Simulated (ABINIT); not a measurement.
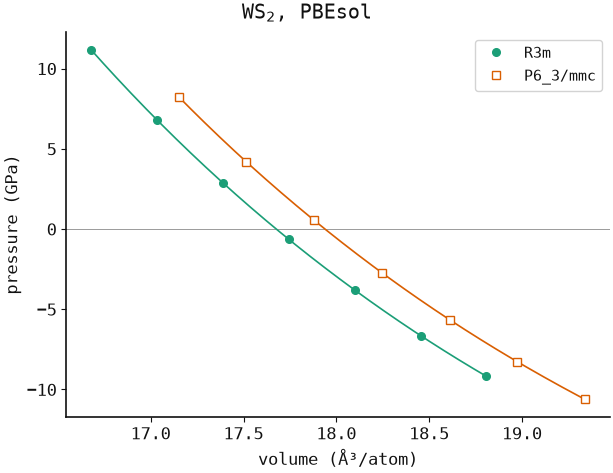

Computed with ABINIT 10.8.3: plane-wave DFT, no spin polarisation; energies at scaled volumes of the given cell, shape and fractions fixed, counted from the fit's minimum, third-order Birch-Murnaghan fit. Level: PBEsol.

- occupations: Fermi–Dirac
- smearing width: 0.05 eV
- potentials: PseudoDojo NC SR PBEsol v0.4.1 standard
- wave cutoff: 1007 eV

**Figure.** Pressure against volume, with one curve for each structure, for WS₂.

Settings that differ: R3m: k mesh 10×10×10; P6_3/mmc: k mesh 10×10×3.

The fitted equilibrium volumes, smallest first, are R3m 17.681, P6_3/mmc 17.942 Å³/atom. The fitted bulk moduli, smallest first, are P6_3/mmc 166.4, R3m 169.4 GPa. For R3m, the pressure falls from 11.17 GPa at volume 16.68 Å³/atom to −9.18 GPa at 18.81 Å³/atom, and changes sign near 17.68 Å³/atom. For P6_3/mmc, the pressure falls from 8.25 GPa at volume 17.15 Å³/atom to −10.62 GPa at 19.34 Å³/atom, and changes sign near 17.94 Å³/atom.

Keep in mind: pressures at fixed basis lie under the slope of the energies; the atomic fractions, and in a volume scan the shape, are frozen while scaling, which makes layered, chain and framework solids too stiff.

Of two timed runs behind this (PBEsol equation of state; inputs of 3 to 6 atoms), the shorter took 32 min of wall time and the longer 84 min, on one thread of Arm Neoverse V2. Launch command: `abinit run.abi > log 2>&1`. The hosts were shared, so the times are rough.
